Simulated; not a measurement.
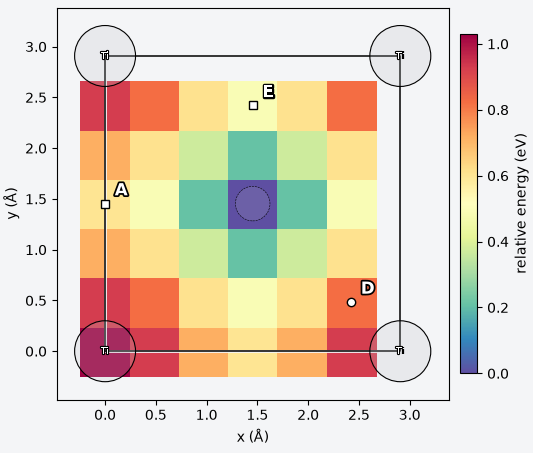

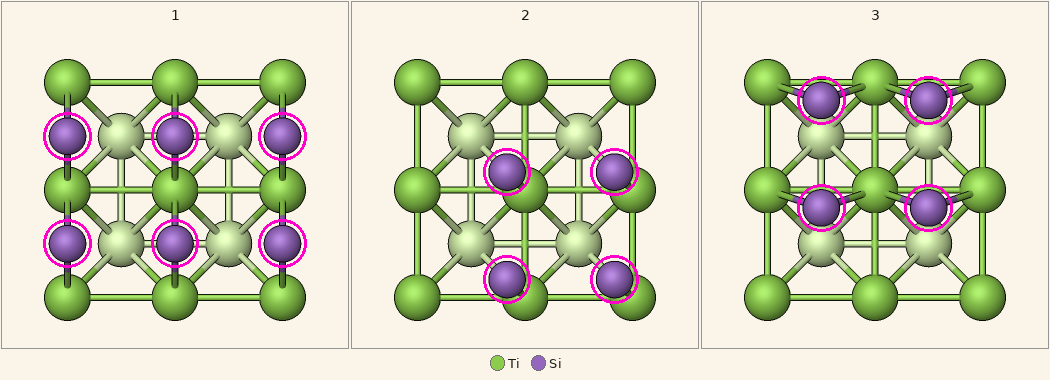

Si on a Ti(100) slab cut from the Fm-3m phase, its upper half relaxed before the scan (3 atoms of substrate and one adsorbate in a 1 × 1 cell). Si is moved over the surface cell; relaxed at each place: the height of the adsorbate's atoms; substrate rigid; the origin of the map has the adsorbate above Ti3. Places are given modulo a cell vector. The map is drawn in real space over the plane of the surface. The scan uses a 6 × 6 grid; 10 points were computed and 26 follow by symmetry. Energies are in eV, from the lowest grid point. With one adsorbate in each 1 × 1 cell, its nearest image is 2.9 Å away, so neighbouring adsorbates interact. All numbers below come from DFT PBE, scalar-relativistic, plane waves, PAW. Settings: cutoff 420 eV, k-mesh 9×9×1, gaussian smearing 0.1 eV, no spin polarisation.

The picture shows one coloured cell a grid point, labelled circles for the atoms of the top layer and small ones for the second layer, the outline of one cell of the plane, lettered points. The numbered pictures are the structures at these points, in random order. Rings mark the moved atoms.

Which structure belongs to which point?

A is structure 1: a bridge site between two Ti atoms, (0/6, 3/6) of the cell vectors, 0.60 eV; D is structure 2: (5/6, 1/6) of the cell vectors [nearest 1 Ti at 2.63 Å], 0.82 eV; E is structure 3: (3/6, 5/6) of the cell vectors [nearest 2 Ti at 2.75 Å], 0.49 eV.

PAW datasets: the set soft_1.

Cost: the run behind this (4 atoms in its input) needed 6.4 min on one thread of Arm Neoverse V1. Launch command: `dft run input.yaml --threads 1 --pin off --max-ram 3072MiB --backend cpu --events-out ev --progress --plain --runs-dir out`. The host was shared, so the time is rough. The program was a development build.
